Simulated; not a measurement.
# Energy of ZrS2 along a shift of atoms along one path

System: ZrS2 (P-3m1, 3 atoms in the cell).
Method: DFT PBE+D3(BJ), scalar-relativistic, plane waves, PAW, no spin polarisation.

The 8 runs differ only in the geometry, by a shift of atoms along one path in a fixed cell. The shift s is measured from run 5: S3 moves along the Cartesian direction (0.00, 0.00, −1.00), and S2 with it in fixed proportion. The structure derives from an entry of the Crystallography Open Database.

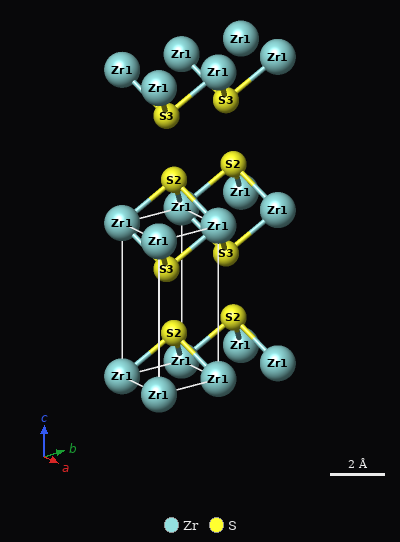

Figure 1. The structure of run 5 (ball-and-stick view of the cell of the calculation, repeated 1 × 2 × 2, seen slightly off an axis; atoms are numbered from 1 in the order of the input). An atom can appear more than once, as a periodic image.

### Input of run 5
```yaml
crystal:
  lattice:
    - [3.6299990406, 0.0, 0.0]
    - [-1.8149995203, 3.1436713848, 0.0]
    - [0.0, 0.0, 5.85]
  atoms:
    - { symbol: Zr, position: [0.0, 0.0, 0.0] }
    - { symbol: S, position: [0.3333333333, 0.6666666667, 0.2543282051] }
    - { symbol: S, position: [0.6666666667, 0.3333333333, 0.7456717949] }
basis:
  ecutwfc: 420
kpoints:
  mp_grid: { grid: [12, 12, 6] }
hamiltonian:
  xc: pbe
  dispersion: d3bj
scf:
  occupations: { method: gaussian, width: 0.05 }
output:
  forces: true
  stress: true
  eigenvalues: true
```

Command:
```bash
dft run input.yaml --threads 2 --pin off --max-ram 5120MiB --backend cpu --events-out ev --progress --plain --runs-dir out
```

Lattice vectors (Å) and fractional positions of run 5:
```
   3.629999    0.000000    0.000000
  -1.815000    3.143671    0.000000
   0.000000    0.000000    5.850000
Zr  0.000000  0.000000  0.000000
S   0.333333  0.666667  0.254328
S   0.666667  0.333333  0.745672
```

Run 2 differs from it as follows:
```diff
-    - { symbol: S, position: [0.3333333333, 0.6666666667, 0.2543282051] }
-    - { symbol: S, position: [0.6666666667, 0.3333333333, 0.7456717949] }
+    - { symbol: S, position: [0.3333333333, 0.6666666667, 0.2338153846] }
+    - { symbol: S, position: [0.6666666667, 0.3333333333, 0.7661846154] }
```

### Results, with one run withheld

```csv
run,shift s of S3 (Å),"free energy per atom, from the lowest run given (meV)",pressure (GPa),gap on the mesh (eV),force along the path (eV/Å)
1,−0.1500,67.00,7.78,1.14,3.243
2,−0.1200,?,?,?,?
3,−0.0900,17.67,3.87,0.99,1.699
4,−0.0600,4.44,2.03,0.89,0.950
5,0.0000,0.00,−1.40,0.71,−0.495
6,0.0300,8.44,−2.99,0.60,−1.190
7,0.0600,23.72,−4.50,0.51,−1.864
8,0.0750,33.87,−5.23,0.46,−2.194
```

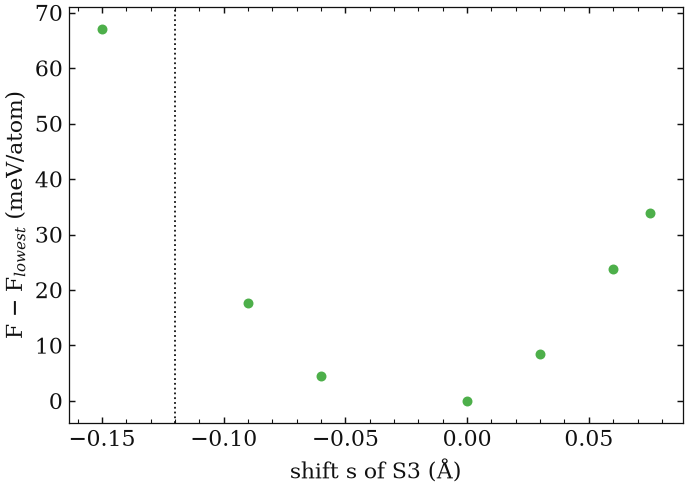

Figure 2. Free energy per atom of the runs given; the dotted line marks run 2.

Estimate the energy of run 2 from the others.

A cubic polynomial in the coordinate, fitted to the 7 runs given, misses them by at most 0.01 meV per atom. With x = s + 0.0193, it reads F = −1.7052 + 12.448 x + 3973.1 x² − 1103.2 x³ (meV per atom). At run 2 it gives 38.46 meV per atom, and the run itself gives 38.47. The slope of the fit gives a force −dF/ds of 2.464 eV/Å along the path (summed over the atoms that move), and the printed forces give 2.464 eV/Å. The fit has its minimum at s = −0.0209 Å. The gap on the mesh goes, without turning, from 1.14 eV in run 1 to 0.46 eV in run 8; run 2 has 1.06 eV. These are gaps of this functional on this mesh, which can miss the band edges; they aren't the measured gap.

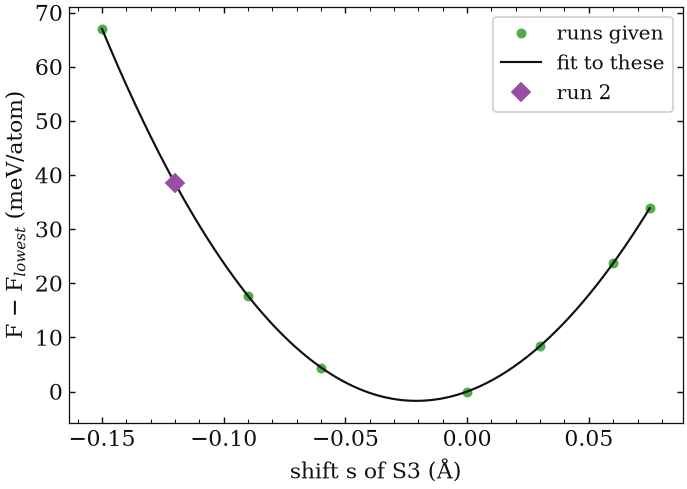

Figure 3. The fit and the withheld run.

### Output, shortened to warnings, some set-up lines, iterations and results (run 2)
```
Basis set: ecut = 420 eV, 1303 PW (Γ), exchange–correlation on 50×50×80 points (8 copies of the dense FFT grid, shifted against one another)
Symmetry: 12 space group operations
k-points: 100 of 864
Initial density: superposition of atomic densities (neutral atoms: chi_scale 0, normalization atom), corrected by the library's trained network
[...]
SCF iter   1: F=—  HF=-5993.545638 eV  |F-HF|=—  |Δ(HF+E_count)|=         —  Δρ=1.54e-3  dr2=2.21e-3  ethr=1.77e-3  ⟨swp⟩=5.6  Hψ=8967  notcnv=0
SCF iter   2: F=—  HF=-5993.544200 eV  |F-HF|=—  |Δ(HF+E_count)|=   1.44e-3  Δρ=7.96e-4  dr2=4.57e-4  ethr=9.20e-6  ⟨swp⟩=2.1  Hψ=3247  notcnv=0
SCF iter   3: F=—  HF=-5993.544442 eV  |F-HF|=—  |Δ(HF+E_count)|=   2.42e-4  Δρ=1.77e-4  dr2=1.70e-5  ethr=1.91e-6  ⟨swp⟩=2.0  Hψ=2200  notcnv=0
SCF iter   4: F=—  HF=-5993.544442 eV  |F-HF|=—  |Δ(HF+E_count)|=   4.62e-7  Δρ=5.21e-5  dr2=2.60e-6  ethr=7.09e-8  ⟨swp⟩=2.0  Hψ=2302  notcnv=0
SCF iter   5: F=—  HF=-5993.544445 eV  |F-HF|=—  |Δ(HF+E_count)|=   2.68e-6  Δρ=1.17e-5  dr2=1.52e-7  ethr=1.08e-8  ⟨swp⟩=2.0  Hψ=2318  notcnv=0
SCF iter   6: F=-5993.544445 eV  HF=-5993.544445 eV  |F-HF|=1.20e-8  |Δ(HF+E_count)|=   1.31e-7  Δρ=2.43e-6  dr2=4.90e-9  ethr=4.17e-10  ⟨swp⟩=4.8  Hψ=5983  notcnv=0
SCF 1 converged in 6 iterations: F = -5993.544445 eV  dr2 = 4.90e-9
SCF converged after 6 iterations
Free energy (F): -5993.544445 eV
Harris-Foulkes:  -5993.544445 eV  (|F-HF|=1.20e-8)
Internal energy: -5993.544445 eV  (E = F + TS)
E sigma→0 (E₀):  -5993.544445 eV
Fermi energy:    7.815592 eV
--- Per-component energies (eV) ---
  E_band       = -160.725000
  E_kinetic    = 551.812975
  E_local      = -1360.244933  (includes V_loc(G=0)·N_el)
  E_nonlocal   = 134.793576
  E_hartree    = 485.809788
  E_xc         = -358.620056
  E_vxc        = -369.294176  (∫ρ·V_xc dr)
  E_paw        = -4154.072176  (= ΣΔE_a)
  E_vpaw       = -89.412404  (= ΣTr[D̂ρ^β])
  E_aug_tail   = 0.000025  (compensation charges beyond the density's cutoff)
  E_ewald      = -1291.960920
  E_disp       = -1.062723  (pairwise vdW)
  E_smearing   = -0.000000  (= −TS)
  E_closure    = -0.000000  (closes the sum)
  Σ components = -5993.544445   (vs F -5993.544445, Δ=0.00e0)
--- Forces (eV/Å), atoms counted from 1 ---
  atom   1  Zr     0.00000000    -0.00000000     0.00000000
  atom   2  S     -0.00000000    -0.00000000     1.23190700
  atom   3  S     -0.00000000     0.00000000    -1.23190700
  max |Σ_I F_I| component: 3.70e-17 eV/Å
--- Stress (GPa, compression-positive) ---
        5.414766       0.000000      -0.000000
        0.000000       5.414766      -0.000000
       -0.000000      -0.000000       6.519442
  P = ⅓ Tr σ = 5.7830 GPa (57.830 kbar)
```

Timing: 8 timed runs behind this (PBE+D3(BJ) single point; inputs of 3 atoms) took 1.3 to 1.8 s of wall time each (median 1.4 s), on 2 threads of Intel Xeon 6975P-C (Granite Rapids). The hosts were shared with other jobs. The program was a development build.
